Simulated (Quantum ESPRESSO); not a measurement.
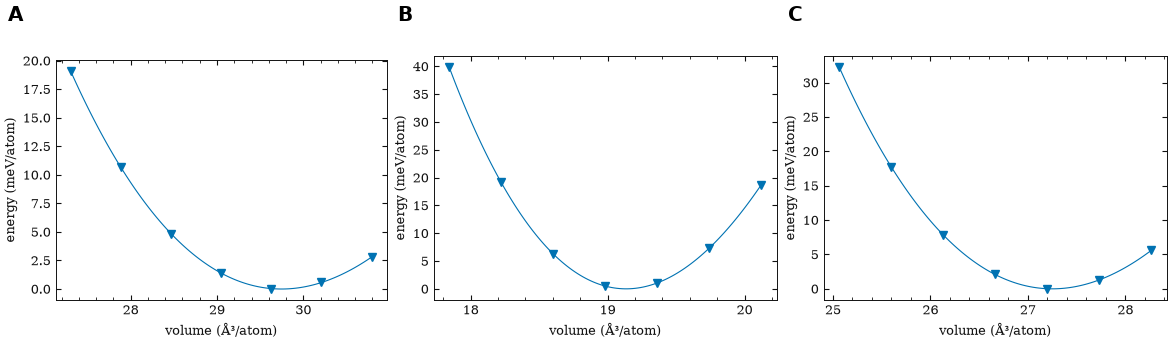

Each panel shows the energy against volume for one of these solids: Cl, Cmce (No. 64); MoS₂, P-3m1 (No. 164); PbS, Cmcm (No. 63).

How it was computed, with Quantum ESPRESSO 7.5: plane-wave DFT, no spin polarisation; energies at scaled volumes of the given cell, shape and fractions fixed, counted from the fit's minimum, third-order Birch-Murnaghan fit. Level: PBE.

> Match the panels to the solids.

A is Cl (energy from 0.04 meV/atom to 19.08 meV/atom, V0 29.75 Å³/atom, B0 26.1 GPa); B is MoS₂ (energy from 0.50 meV/atom to 39.88 meV/atom, V0 19.14 Å³/atom, B0 129 GPa); C is PbS (energy from 0.02 meV/atom to 32.25 meV/atom, V0 27.25 Å³/atom, B0 50.7 GPa).

For Cl, limits of the calculation: the atomic fractions, and in a volume scan the shape, are frozen while scaling, which makes layered, chain and framework solids too stiff.

For MoS₂, limits of the calculation: the atomic fractions, and in a volume scan the shape, are frozen while scaling, which makes layered, chain and framework solids too stiff.

For PbS, limits of the calculation: spin-orbit coupling left out, heavy elements; the atomic fractions, and in a volume scan the shape, are frozen while scaling, which makes layered, chain and framework solids too stiff.

Timing: 3 timed runs behind this (PBE equation of state; inputs of 3 to 4 atoms) took 5.8 to 15 min of wall time each, on 1 to 2 threads or MPI ranks of various Arm Neoverse and Intel Xeon processors. Launch command of the longest: `OMP_NUM_THREADS=1 mpirun -n 2 pw.x -nk 2 -in pw.in > pw.out`. The hosts were shared with other jobs.
